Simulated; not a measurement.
## Geometry relaxation, with input and output: Mo (part 2 of 2)

Mo (slab, 4 atoms in the cell); DFT PBEsol, scalar-relativistic, plane waves, PAW, no spin polarisation; cutoff 420 eV, 11×11×1 k-mesh, Gaussian smearing of 0.1 eV. The structure derives from an entry of the Crystallography Open Database. The input holds or restrains some coordinates. It belongs to a series of runs on one base structure; here: clean slab, lower half held.

Geometry of the input (Å; fractional positions):
```
2.7101  0.0000  0.0000
-0.9034  2.5551  0.0000
0.0000  0.0000  23.6383
Mo 0.5000  0.5000  0.3596
Mo 0.0000  0.0000  0.4532
Mo 0.5000  0.5000  0.5468
Mo 0.0000  0.0000  0.6404
```

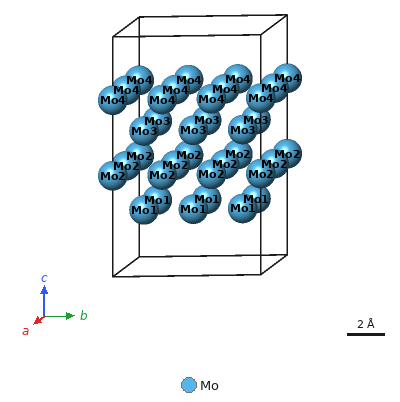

*The geometry at step 2 of the log (spheres-only view of the 2 × 3 repeat of the cell, with the vacuum cut short, seen slightly off an axis; atoms are numbered from 1 in the order of the input).*

Log, continued:
```
SCF iter   1: F=—  HF=-19587.161179 eV  |F-HF|=—  |Δ(HF+E_count)|=         —  Δρ=7.26e-3  dr2=3.22e-1  ethr=5.42e-4  p=0.009 e·Å  D=1.01e-2 V/Å  ΔV_dip=-0.24 eV  dr2_dipole=2.74e-2  V_vac-E_F(+/−)=4.60/4.84 eV  ⟨swp⟩=1.5  Hψ=4212  notcnv=0  defer=30
efield: sawtooth ramp at fractional position 0.9800 (handed on by an earlier solve), width 0.0400; the density the first Hamiltonian is built on has a dipole p = 0.009 e·Å; the dipole correction subtracts the counter field D = 1.01e-2 V/Å, which shifts the + side's vacuum level by -0.24 eV against the − side's; the planar-averaged density in the ramp window peaks in size at 3.6e-6 e/Å³
preconditioner: auto → LDOS  [metal: Δε(μ)=0.023 eV  Ē_g=4.024 eV  σ=0.100 eV  W_gap=0.13  n_scr=16 (ndim 8)  ℏωp=14.2 eV  f_vac=0.550  D(μ)=3.64/eV (n_scr^D=14)  β→1.0]
SCF iter   2: F=—  HF=-19587.145599 eV  |F-HF|=—  |Δ(HF+E_count)|=   1.56e-2  Δρ=2.94e-3  dr2=4.30e-2  ethr=5.42e-4  p=0.007 e·Å  D=7.31e-3 V/Å  ΔV_dip=-0.17 eV  dr2_dipole=6.67e-5  V_vac-E_F(+/−)=4.65/4.82 eV  ⟨swp⟩=2.9  Hψ=1818  notcnv=0  defer=30
SCF iter   3: F=—  HF=-19587.142159 eV  |F-HF|=—  |Δ(HF+E_count)|=   3.44e-3  Δρ=1.29e-3  dr2=8.57e-3  ethr=7.69e-5  p=0.007 e·Å  D=7.26e-3 V/Å  ΔV_dip=-0.17 eV  dr2_dipole=3.39e-4  V_vac-E_F(+/−)=4.65/4.82 eV  ⟨swp⟩=3.5  Hψ=2449  notcnv=0  defer=30
SCF iter   4: F=—  HF=-19587.140727 eV  |F-HF|=—  |Δ(HF+E_count)|=   1.43e-3  Δρ=3.30e-4  dr2=5.59e-4  ethr=1.53e-5  p=0.006 e·Å  D=6.85e-3 V/Å  ΔV_dip=-0.16 eV  dr2_dipole=1.72e-5  V_vac-E_F(+/−)=4.66/4.82 eV  ⟨swp⟩=2.4  Hψ=1814  notcnv=0  defer=30
SCF iter   5: F=—  HF=-19587.140699 eV  |F-HF|=—  |Δ(HF+E_count)|=   2.84e-5  Δρ=7.72e-5  dr2=2.17e-5  ethr=9.98e-7  p=0.006 e·Å  D=6.75e-3 V/Å  ΔV_dip=-0.16 eV  dr2_dipole=4.62e-7  V_vac-E_F(+/−)=4.66/4.82 eV  ⟨swp⟩=2.1  Hψ=1635  notcnv=0  defer=30
SCF iter   6: F=—  HF=-19587.140684 eV  |F-HF|=—  |Δ(HF+E_count)|=   1.46e-5  Δρ=2.52e-5  dr2=2.54e-6  ethr=3.87e-8  p=0.006 e·Å  D=6.65e-3 V/Å  ΔV_dip=-0.16 eV  dr2_dipole=1.54e-7  V_vac-E_F(+/−)=4.66/4.82 eV  ⟨swp⟩=3.1  Hψ=2307  notcnv=0  defer=30
SCF iter   7: F=—  HF=-19587.140685 eV  |F-HF|=—  |Δ(HF+E_count)|=   7.08e-7  Δρ=8.66e-6  dr2=2.72e-7  ethr=4.53e-9  p=0.006 e·Å  D=6.61e-3 V/Å  ΔV_dip=-0.16 eV  dr2_dipole=7.04e-8  V_vac-E_F(+/−)=4.66/4.82 eV  ⟨swp⟩=2.2  Hψ=1725  notcnv=0  defer=30
iter 8 did not close the SCF: its close was put off until two iterations running show no level that it waits for move by more than its bar (scf_convergence_deferred on its scf_iter line)
SCF iter   8: F=-19587.140685 eV  HF=-19587.140685 eV  |F-HF|=7.92e-9  |Δ(HF+E_count)|=   1.08e-7  Δρ=2.87e-6  dr2=2.86e-8  ethr=1.79e-10  p=0.006 e·Å  D=6.61e-3 V/Å  ΔV_dip=-0.16 eV  dr2_dipole=9.08e-10  V_vac-E_F(+/−)=4.66/4.82 eV  ⟨swp⟩=16.9  Hψ=10981  notcnv=0
iter 9 did not close the SCF: its close was put off until two iterations running show no level that it waits for move by more than its bar (scf_convergence_deferred on its scf_iter line)
SCF iter   9: F=-19587.140685 eV  HF=-19587.140685 eV  |F-HF|=3.74e-9  |Δ(HF+E_count)|=   2.36e-8  Δρ=8.29e-7  dr2=2.02e-9  ethr=5.11e-11  p=0.006 e·Å  D=6.60e-3 V/Å  ΔV_dip=-0.16 eV  dr2_dipole=9.10e-12  V_vac-E_F(+/−)=4.66/4.82 eV  ⟨swp⟩=8.5  Hψ=8691  notcnv=0
SCF iter  10: F=-19587.140685 eV  HF=-19587.140685 eV  |F-HF|=5.09e-10  |Δ(HF+E_count)|=   4.26e-9  Δρ=2.59e-7  dr2=3.23e-10  ethr=3.60e-12  p=0.006 e·Å  D=6.60e-3 V/Å  ΔV_dip=-0.16 eV  dr2_dipole=3.28e-12  V_vac-E_F(+/−)=4.66/4.82 eV  ⟨swp⟩=7.0  Hψ=7814  notcnv=0
SCF 3 converged in 10 iterations: F = -19587.140685 eV  dr2 = 3.23e-10
relax step   3: F+E_penalty+E_count = -19587.14068510 eV  Δ(F+E_penalty+E_count) = -3.050e-2 eV  max|allowed force component| = 2.274e-1 eV/Å  Δτ_max = 0.0953 Å  (10 SCF iters, accepted)
SCF iter   1: F=—  HF=-19587.144919 eV  |F-HF|=—  |Δ(HF+E_count)|=         —  Δρ=2.84e-3  dr2=6.53e-2  ethr=6.73e-4  p=0.006 e·Å  D=6.60e-3 V/Å  ΔV_dip=-0.16 eV  dr2_dipole=1.40e-2  V_vac-E_F(+/−)=4.66/4.82 eV  ⟨swp⟩=2.2  Hψ=2246  notcnv=0  defer=29
efield: sawtooth ramp at fractional position 0.9800 (handed on by an earlier solve), width 0.0400; the density the first Hamiltonian is built on has a dipole p = 0.006 e·Å; the dipole correction subtracts the counter field D = 6.60e-3 V/Å, which shifts the + side's vacuum level by -0.16 eV against the − side's; the planar-averaged density in the ramp window peaks in size at 1.4e-6 e/Å³
preconditioner: auto → LDOS  [metal: Δε(μ)=0.006 eV  Ē_g=4.031 eV  σ=0.100 eV  W_gap=0.03  n_scr=16 (ndim 8)  ℏωp=14.2 eV  f_vac=0.551  D(μ)=3.71/eV (n_scr^D=14)  β→1.0]
SCF iter   2: F=—  HF=-19587.142659 eV  |F-HF|=—  |Δ(HF+E_count)|=   2.26e-3  Δρ=9.51e-4  dr2=3.78e-3  ethr=1.17e-4  p=0.005 e·Å  D=5.78e-3 V/Å  ΔV_dip=-0.14 eV  dr2_dipole=1.21e-4  V_vac-E_F(+/−)=4.69/4.83 eV  ⟨swp⟩=1.4  Hψ=1530  notcnv=0  defer=29
SCF iter   3: F=—  HF=-19587.142177 eV  |F-HF|=—  |Δ(HF+E_count)|=   4.81e-4  Δρ=4.71e-4  dr2=1.08e-3  ethr=6.74e-6  p=0.005 e·Å  D=6.01e-3 V/Å  ΔV_dip=-0.14 eV  dr2_dipole=1.03e-5  V_vac-E_F(+/−)=4.68/4.82 eV  ⟨swp⟩=3.4  Hψ=2488  notcnv=0  defer=29
SCF iter   4: F=—  HF=-19587.141960 eV  |F-HF|=—  |Δ(HF+E_count)|=   2.17e-4  Δρ=9.17e-5  dr2=2.10e-5  ethr=1.93e-6  p=0.005 e·Å  D=5.77e-3 V/Å  ΔV_dip=-0.14 eV  dr2_dipole=1.69e-6  V_vac-E_F(+/−)=4.69/4.83 eV  ⟨swp⟩=2.1  Hψ=1673  notcnv=0  defer=29
SCF iter   5: F=-19587.141959 eV  HF=-19587.141959 eV  |F-HF|=4.15e-8  |Δ(HF+E_count)|=   1.11e-6  Δρ=2.17e-5  dr2=2.21e-6  ethr=5.77e-9  p=0.005 e·Å  D=5.66e-3 V/Å  ΔV_dip=-0.13 eV  dr2_dipole=1.09e-7  V_vac-E_F(+/−)=4.69/4.83 eV  ⟨swp⟩=18.5  Hψ=12847  notcnv=0
SCF 4 converged in 5 iterations: F = -19587.141959 eV  dr2 = 2.21e-6
relax step   4: F+E_penalty+E_count = -19587.14195902 eV  Δ(F+E_penalty+E_count) = -1.274e-3 eV  max|allowed force component| = 9.201e-2 eV/Å  Δτ_max = 0.0316 Å  (5 SCF iters, dr2 threshold 3.23e-6 eV, accepted)
SCF iter   1: F=—  HF=-19587.143423 eV  |F-HF|=—  |Δ(HF+E_count)|=         —  Δρ=1.52e-3  dr2=1.67e-2  ethr=3.63e-4  p=0.005 e·Å  D=5.66e-3 V/Å  ΔV_dip=-0.13 eV  dr2_dipole=2.88e-3  V_vac-E_F(+/−)=4.69/4.83 eV  ⟨swp⟩=1.9  Hψ=1978  notcnv=0  defer=18
efield: sawtooth ramp at fractional position 0.9800 (handed on by an earlier solve), width 0.0400; the density the first Hamiltonian is built on has a dipole p = 0.005 e·Å; the dipole correction subtracts the counter field D = 5.66e-3 V/Å, which shifts the + side's vacuum level by -0.13 eV against the − side's; the planar-averaged density in the ramp window peaks in size at 3.0e-6 e/Å³
preconditioner: auto → LDOS  [metal: Δε(μ)=0.018 eV  Ē_g=4.023 eV  σ=0.100 eV  W_gap=0.10  n_scr=16 (ndim 8)  ℏωp=14.2 eV  f_vac=0.550  D(μ)=3.70/eV (n_scr^D=14)  β→1.0]
SCF iter   2: F=—  HF=-19587.142831 eV  |F-HF|=—  |Δ(HF+E_count)|=   5.92e-4  Δρ=4.73e-4  dr2=1.09e-3  ethr=2.99e-5  p=0.005 e·Å  D=5.68e-3 V/Å  ΔV_dip=-0.13 eV  dr2_dipole=1.48e-4  V_vac-E_F(+/−)=4.69/4.82 eV  ⟨swp⟩=1.2  Hψ=1521  notcnv=0  defer=20
SCF iter   3: F=—  HF=-19587.142712 eV  |F-HF|=—  |Δ(HF+E_count)|=   1.19e-4  Δρ=2.14e-4  dr2=1.52e-4  ethr=1.95e-6  p=0.005 e·Å  D=5.42e-3 V/Å  ΔV_dip=-0.13 eV  dr2_dipole=2.50e-7  V_vac-E_F(+/−)=4.69/4.82 eV  ⟨swp⟩=3.2  Hψ=2373  notcnv=0  defer=20
SCF iter   4: F=—  HF=-19587.142669 eV  |F-HF|=—  |Δ(HF+E_count)|=   4.32e-5  Δρ=3.12e-5  dr2=2.74e-6  ethr=2.71e-7  p=0.005 e·Å  D=5.46e-3 V/Å  ΔV_dip=-0.13 eV  dr2_dipole=1.13e-9  V_vac-E_F(+/−)=4.69/4.82 eV  ⟨swp⟩=2.6  Hψ=2001  notcnv=0  defer=20
SCF iter   5: F=-19587.142669 eV  HF=-19587.142669 eV  |F-HF|=1.13e-7  |Δ(HF+E_count)|=   1.70e-7  Δρ=9.21e-6  dr2=3.37e-7  ethr=1.88e-9  p=0.005 e·Å  D=5.47e-3 V/Å  ΔV_dip=-0.13 eV  dr2_dipole=9.78e-9  V_vac-E_F(+/−)=4.69/4.82 eV  ⟨swp⟩=16.8  Hψ=12064  notcnv=0
SCF 5 converged in 5 iterations: F = -19587.142669 eV  dr2 = 3.37e-7
relax step   5: F+E_penalty+E_count = -19587.14266920 eV  Δ(F+E_penalty+E_count) = -7.102e-4 eV  max|allowed force component| = 5.620e-4 eV/Å  Δτ_max = 0.0138 Å  (5 SCF iters, dr2 threshold 1.05e-6 eV, accepted)
iter 1 solved again at ethr=6.07e-10 eV; its pass at ethr=3.10e-3 eV (dr2=3.40e-7 eV) is discarded
SCF iter   1: F=—  HF=-19587.142691 eV  |F-HF|=—  |Δ(HF+E_count)|=         —  Δρ=9.21e-6  dr2=3.40e-7  ethr=6.07e-10  p=0.005 e·Å  D=5.47e-3 V/Å  ΔV_dip=-0.13 eV  dr2_dipole=1.13e-8  V_vac-E_F(+/−)=4.69/4.82 eV  ⟨swp⟩=1.0  Hψ=3312  notcnv=0
efield: sawtooth ramp at fractional position 0.9800 (handed on by an earlier solve), width 0.0400; the density the first Hamiltonian is built on has a dipole p = 0.005 e·Å; the dipole correction subtracts the counter field D = 5.47e-3 V/Å, which shifts the + side's vacuum level by -0.13 eV against the − side's; the planar-averaged density in the ramp window peaks in size at 2.5e-6 e/Å³
preconditioner: auto → LDOS  [metal: Δε(μ)=0.014 eV  Ē_g=4.023 eV  σ=0.100 eV  W_gap=0.08  n_scr=16 (ndim 8)  ℏωp=14.2 eV  f_vac=0.550  D(μ)=3.74/eV (n_scr^D=14)  β→1.0]
SCF iter   2: F=—  HF=-19587.142669 eV  |F-HF|=—  |Δ(HF+E_count)|=   2.12e-5  Δρ=9.65e-6  dr2=4.51e-7  ethr=6.07e-10  p=0.005 e·Å  D=5.48e-3 V/Å  ΔV_dip=-0.13 eV  dr2_dipole=8.23e-9  V_vac-E_F(+/−)=4.69/4.82 eV  ⟨swp⟩=2.1  Hψ=2073  notcnv=0
SCF iter   3: F=-19587.142669 eV  HF=-19587.142669 eV  |F-HF|=8.21e-9  |Δ(HF+E_count)|=   2.38e-8  Δρ=1.88e-6  dr2=1.86e-8  ethr=1.79e-10  p=0.005 e·Å  D=5.49e-3 V/Å  ΔV_dip=-0.13 eV  dr2_dipole=1.96e-9  V_vac-E_F(+/−)=4.69/4.82 eV  ⟨swp⟩=9.6  Hψ=10170  notcnv=0
SCF 6 converged in 3 iterations: F = -19587.142669 eV  dr2 = 1.86e-8
relax step   6: F+E_penalty+E_count = -19587.14266940 eV  Δ(F+E_penalty+E_count) = -2.025e-7 eV  max|allowed force component| = 3.820e-4 eV/Å  Δτ_max = 0.0000 Å  (3 SCF iters, accepted)
SCF converged after 3 iterations
Free energy (F): -19587.142669 eV
Harris-Foulkes:  -19587.142669 eV  (|F-HF|=8.21e-9)
Internal energy: -19587.123988 eV  (E = F + TS)
E sigma→0 (E₀):  -19587.133329 eV
Entropy (-TS):   -0.018681 eV (-4.670 meV/atom)
Fermi energy:    5.164998 eV
Dipole field:    D = 0.005553 V/Å  (p = 0.005023 e·Å, saw-weighted, corrected)
Work function:   Φ+ = 4.6898 eV   Φ− = 4.8210 eV
Levels:          The Fermi level and band energies are counted from a zero that moves with the ramp; work functions are not
--- Per-component energies (eV) ---
  E_band       = -1105.085099
  E_kinetic    = 1761.331691
  E_local      = -68655.966538  (includes V_loc(G=0)·N_el)
  E_nonlocal   = 580.957978
  E_hartree    = 33350.040080
  E_xc         = -726.678850
  E_vxc        = -909.980241  (∫ρ·V_xc dr)
  E_paw        = -12575.868694  (= ΣΔE_a)
  E_vpaw       = -581.493297  (= ΣTr[D̂ρ^β])
  E_aug_tail   = 0.000161  (compensation charges beyond the density's cutoff)
  E_efield     = 0.000014  (sawtooth field / dipole correction)
  E_vefield    = 0.007449  (∫n·V_field dr)
  E_ewald      = 26678.222973
  E_core_change = 0.837197  (= ΣΔE_core)
  E_smearing   = -0.018681  (= −TS)
  E_closure    = 0.000000  (closes the sum)
  Σ components = -19587.142669   (vs F -19587.142669, Δ=0.00e0)
--- Forces (eV/Å), atoms counted from 1 ---
  atom   1  Mo     0.00000000     0.00000000     0.59496466
  atom   2  Mo    -0.00000000     0.00000000    -0.59487667
  atom   3  Mo     0.00000000     0.00000000     0.00029522
  atom   4  Mo    -0.00000000     0.00000000    -0.00038204
  max |Σ_I F_I| component: 1.17e-6 eV/Å
--- Band table (eV; the first three rows and the last of 36) ---
  k-point 0: bands = ["-56.0829", "-55.9551", "-55.7598", "-55.7179", "-30.7122", "-30.2866", "-29.7830", "-29.7495", "-29.5780", "-29.4030", "-29.3899", "-29.3820", "-29.2837", "-29.2293", "-29.1188", "-29.1056", "-1.7323", "-0.5073", "-0.1042", "0.2638", "1.7244", "2.3717", "3.1846", "3.6158", "3.6487", "3.7688", "3.9056", "4.0807", "5.2831", "5.5257", "6.2967", "6.3394", "6.6276", "6.7873"]
  k-point 1: bands = ["-56.0672", "-55.9435", "-55.7501", "-55.7097", "-30.6829", "-30.2923", "-29.8343", "-29.7950", "-29.5585", "-29.4526", "-29.4329", "-29.4284", "-29.3087", "-29.2692", "-29.1586", "-29.1442", "-1.4655", "-0.2512", "0.1495", "0.5350", "1.7958", "2.4169", "3.2184", "3.3648", "3.4759", "3.6132", "3.9715", "4.3620", "4.9141", "5.5831", "5.9136", "6.1617", "6.3160", "6.6653"]
  k-point 2: bands = ["-56.0240", "-55.9128", "-55.7243", "-55.6877", "-30.6047", "-30.3355", "-30.0144", "-29.8858", "-29.6348", "-29.5818", "-29.5324", "-29.5013", "-29.4125", "-29.3594", "-29.1993", "-29.1775", "-0.7768", "0.3107", "0.7557", "1.1067", "1.9611", "2.4719", "2.9275", "2.9968", "3.3452", "3.4287", "4.0002", "4.3724", "4.8813", "5.1721", "6.0588", "6.1448", "6.4515", "6.5014"]
  k-point 35: bands = ["-55.8098", "-55.7152", "-55.5332", "-55.4990", "-30.7844", "-30.5872", "-30.3209", "-30.3178", "-30.2763", "-30.2549", "-30.0890", "-29.9780", "-29.7748", "-29.7091", "-29.6019", "-29.3779", "-0.2228", "-0.0655", "0.0156", "0.7559", "0.9754", "1.2304", "2.0638", "3.1774", "3.6321", "5.4766", "5.8832", "6.0014", "6.1991", "6.6146", "7.6566", "8.0971", "8.2871", "8.9468"]
--- Relaxed structure (6 steps of the walk, 5 accepted, 0 SCFs on fresh bases) ---
  F+E_penalty+E_count = -19587.14266940 eV   max|allowed force component| = 3.820e-4 eV/Å
  atoms:
    - { symbol: Mo, position: [0.4999999999999999, 0.49999999999999994, 0.3595864999] }
    - { symbol: Mo, position: [0.0, 0.0, 0.45319550000000003] }
    - { symbol: Mo, position: [0.4999999999999999, 0.49999999999999994, 0.5468291740153025] }
    - { symbol: Mo, position: [-5.901454448614436e-18, 1.3730965549826577e-29, 0.6363507434839255] }
```

Trajectory as extended XYZ (Å, eV, eV/Å), 6 frames, from step=1 to step=6:
```
4
Lattice="2.7101 0.0000 0.0000 -0.9034 2.5551 0.0000 0.0000 0.0000 23.6383" Properties=species:S:1:pos:R:3:forces:R:3 step=1 energy=-19587.11019
Mo    0.9034    1.2775    8.5000    0.0000   0.0000   0.6456
Mo    0.0000    0.0000   10.7128    0.0000   0.0000  -0.5776
Mo    0.9034    1.2775   12.9255    0.0000   0.0000   0.5776
Mo    0.0000    0.0000   15.1383    0.0000   0.0000  -0.6456
4
Lattice="2.7101 0.0000 0.0000 -0.9034 2.5551 0.0000 0.0000 0.0000 23.6383" Properties=species:S:1:pos:R:3:forces:R:3 step=2 energy=-19587.10507 accepted=F
Mo    0.9034    1.2775    8.5000    0.0000   0.0000   0.5357
Mo    0.0000    0.0000   10.7128    0.0000   0.0000  -0.6650
Mo    0.9034    1.2775   12.9223    0.0000   0.0000  -0.6982
Mo    0.0000    0.0000   14.9440    0.0000   0.0000   0.8273
4
Lattice="2.7101 0.0000 0.0000 -0.9034 2.5551 0.0000 0.0000 0.0000 23.6383" Properties=species:S:1:pos:R:3:forces:R:3 step=3 energy=-19587.14068
Mo    0.9034    1.2775    8.5000    0.0000   0.0000   0.5985
Mo    0.0000    0.0000   10.7128    0.0000   0.0000  -0.4862
Mo    0.9034    1.2775   12.9439    0.0000   0.0000  -0.2274
Mo    0.0000    0.0000   15.0430    0.0000   0.0000   0.1151
4
Lattice="2.7101 0.0000 0.0000 -0.9034 2.5551 0.0000 0.0000 0.0000 23.6383" Properties=species:S:1:pos:R:3:forces:R:3 step=4 energy=-19587.14196
Mo    0.9034    1.2775    8.5000    0.0000   0.0000   0.5849
Mo    0.0000    0.0000   10.7128    0.0000   0.0000  -0.6887
Mo    0.9034    1.2775   12.9123    0.0000   0.0000   0.0920
Mo    0.0000    0.0000   15.0286    0.0000   0.0000   0.0118
4
Lattice="2.7101 0.0000 0.0000 -0.9034 2.5551 0.0000 0.0000 0.0000 23.6383" Properties=species:S:1:pos:R:3:forces:R:3 step=5 energy=-19587.14267
Mo    0.9034    1.2775    8.5000    0.0000   0.0000   0.5951
Mo    0.0000    0.0000   10.7128    0.0000   0.0000  -0.5952
Mo    0.9034    1.2775   12.9261    0.0000   0.0000   0.0004
Mo    0.0000    0.0000   15.0422    0.0000   0.0000  -0.0006
4
Lattice="2.7101 0.0000 0.0000 -0.9034 2.5551 0.0000 0.0000 0.0000 23.6383" Properties=species:S:1:pos:R:3:forces:R:3 step=6 energy=-19587.14267
Mo    0.9034    1.2775    8.5000    0.0000   0.0000   0.5950
Mo    0.0000    0.0000   10.7128    0.0000   0.0000  -0.5949
Mo    0.9034    1.2775   12.9261    0.0000   0.0000   0.0003
Mo    0.0000    0.0000   15.0422    0.0000   0.0000  -0.0004
```

Summary:

- outcome: converged under the restraints of the input
- electrons treated: 56
- free energy: −19587.1427 eV
- work function, top face: 4.69 eV
- work function, bottom face: 4.82 eV
- Fermi energy: 5.165 eV
- gap on the k-point mesh: none (metallic)
- final volume: 163.68 Å³
- work function (upper face): 4.69 eV
- largest force (length of the vector) at the end, held atoms and coordinates included: 0.595 eV/Å
- hardware: 2 threads of AMD EPYC (Zen 5), 32 GiB of memory available, shared host
- wall time: 20 s (CPU time 40 s)
- peak memory: 0.55 GiB
